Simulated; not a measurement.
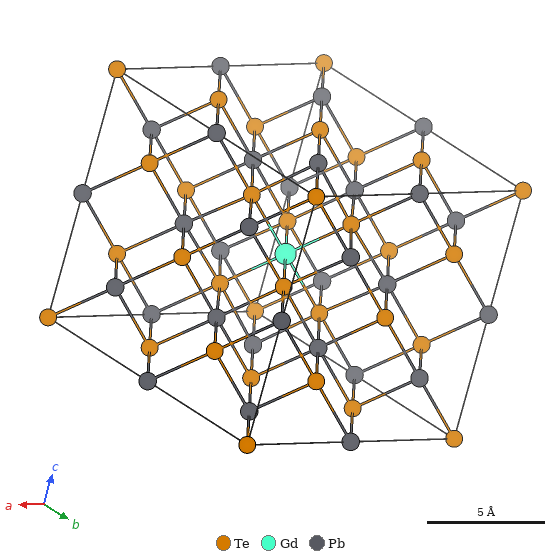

Drawn in the ball-and-stick manner and seen from a general direction. Lines trace the edges of the supercell. The host is TePb, in a cell of 32 sites, and the cell is neutral.

> Name the defect and give its surroundings.

Gadolinium on a lead site (a substitutional impurity). It is bonded to six Te in an octahedral arrangement at about 3.2 Å.

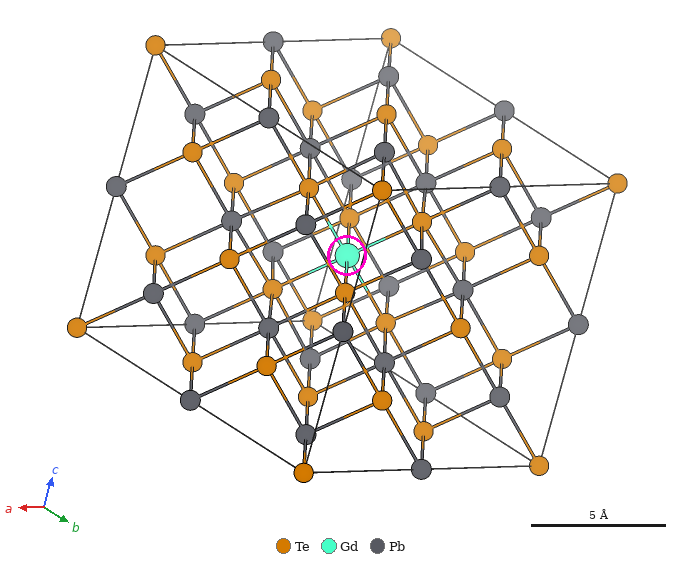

The same cell with a ring at the defect's site.

The atoms were relaxed in the host's cell with the program, DFT PBEsol, scalar-relativistic, plane waves, PAW.

Time and hardware: the PBEsol relaxation behind this took 3.1 min of wall time on 8 threads of Intel Xeon at 2.5 GHz (Skylake/Cascade Lake). Shared machine; development build.
